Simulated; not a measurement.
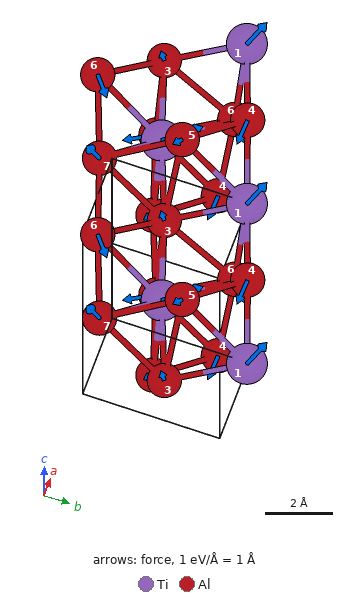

Starting geometry of a crystal of TiAl$_{3}$ (set up in P1) with the computed forces as blue arrows. Style: ball-and-stick. Shown: the cell of the calculation, repeated 1 × 1 × 2 with one cell outlined, from a free direction.

Case: all atoms moved at random, sigma 0.1 Å for each component; relaxed back.

Computed with DFT PBE, scalar-relativistic, plane waves, PAW.

Input file:
```yaml
crystal:
  lattice:
    - [1.9226734295, -1.9226734295, -4.3114047961]
    - [1.9226734295, -1.9226734295, 4.3114047961]
    - [-3.8453468589, -3.8453468589, 0.0]
  atoms:
    - { symbol: Ti, position: [-0.022266964, -0.0104403656, 0.0021549858] }
    - { symbol: Ti, position: [0.4699349103, 0.475503262, 0.4951839627] }
    - { symbol: Al, position: [0.4837978265, 0.4924414811, -0.0072599059] }
    - { symbol: Al, position: [0.0040411242, -0.0104843682, 0.5136768006] }
    - { symbol: Al, position: [0.0065273549, 0.5116270306, 0.2573601546] }
    - { symbol: Al, position: [0.5220793239, -0.0017090737, 0.7482292436] }
    - { symbol: Al, position: [0.5176330937, 0.0124940697, 0.2326853757] }
    - { symbol: Al, position: [1.0182533306, 0.530567964, 0.7579693829] }
basis:
  ecutwfc: 420
kpoints:
  mp_grid: { grid: [8, 8, 6] }
hamiltonian:
  xc: pbe
scf:
  occupations: { method: gaussian, width: 0.15 }
output:
  forces: true
  stress: true
  eigenvalues: true
relax:
  adjacent_minimum: "off"
  f_tol: 0.01
  max_steps: 80
```

Run as
```bash
dft run input.yaml --threads 2 --pin off --max-ram 5120MiB --backend cpu --events-out ev --progress --plain --runs-dir out
```

### Is this structure relaxed? If not, where do the atoms go?

It isn't relaxed: the largest force vector, on Ti2, is 1.52 eV/Å. The atoms end up moving mostly along the starting forces (cosine between the two patterns 0.87). Over 2 accepted moves (3 points after the start) the energy falls by 0.378 eV per cell of the calculation. Largest force component: 1.1 eV/Å at the start, 0.008 eV/Å at the end. 1 step only repeated the SCF at the same geometry. The atom that moves furthest is Ti2 (0.15 Å roughly along [1 1 0]). Largest moves by element: Ti 0.15 Å, Al 0.15 Å. The lattice vectors keep their values. Among the contacts that change: Ti1–Al6 3.082 → 2.889 Å, Ti1–Al7 2.706 → 2.888 Å, Ti1–Al6 (another image) 2.719 → 2.888 Å, Al4–Al8 2.718 → 2.887 Å. The space group (tolerance 0.01 Å) goes from P1 (No. 1) to I4/mmm (No. 139).

Run time: the PBE relaxation behind this (8 atoms in its input) took 85 s (wall time) on 2 threads of Intel Xeon Platinum 8375C (Ice Lake), with a peak memory of 0.89 GiB. The host was shared, so the time is rough. The program was a development build.
